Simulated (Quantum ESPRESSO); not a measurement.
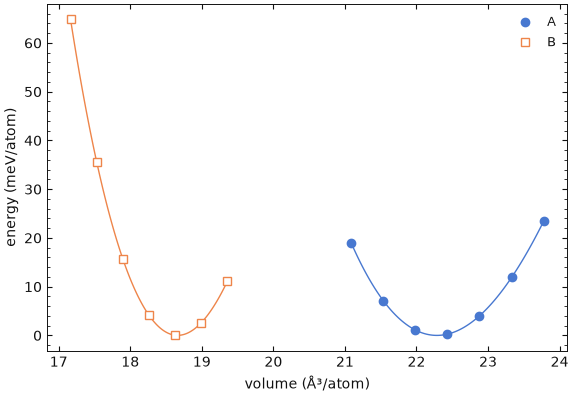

The figure compares two calculations of the energy against volume, each curve from its own zero. The first is for SnS₂, space group P-3m1 (No. 164).

The cell holds 3 atoms.

How it was computed, with Quantum ESPRESSO 7.5: plane-wave DFT, no spin polarisation; energies at scaled volumes of the given cell, shape and fractions fixed, counted from the fit's minimum, third-order Birch-Murnaghan fit. Level: LDA.

- k mesh: 8×8×5
- occupations: Fermi–Dirac
- smearing width: 0.05 eV
- potentials: PseudoDojo 0.4.1 SR LDA standard
- wave cutoff: 979.6 eV
- density cutoff: 3918 eV

In the second, Sn is replaced by Pt on all its sites, which gives PtS₂ in the same structure. The second calculation uses wave cutoff 1034.033 eV and k mesh 9×9×5.

Q: Which of A and B is the second calculation, and what did the change do?

A: B. The equilibrium volume falls from 22.29 to 18.66 Å³/atom (−16 %) and the bulk modulus rises from 85.0 to 147.4 GPa (+73 %).

For SnS₂, limits of the calculation: the atomic fractions, and in a volume scan the shape, are frozen while scaling, which makes layered, chain and framework solids too stiff.

For PtS₂, limits of the calculation: spin-orbit coupling left out, heavy elements; the atomic fractions, and in a volume scan the shape, are frozen while scaling, which makes layered, chain and framework solids too stiff.

V0 and the bulk modulus come from third-order Birch–Murnaghan fits.

Run times: two timed runs behind this (LDA equation of state; inputs of 3 atoms) took 6.9 min of wall time each, on one thread of Arm Neoverse V1 or Arm Neoverse V2. Launch command: `OMP_NUM_THREADS=1 pw.x -in pw.in > pw.out`. The hosts were shared with other jobs, which can slow a run.
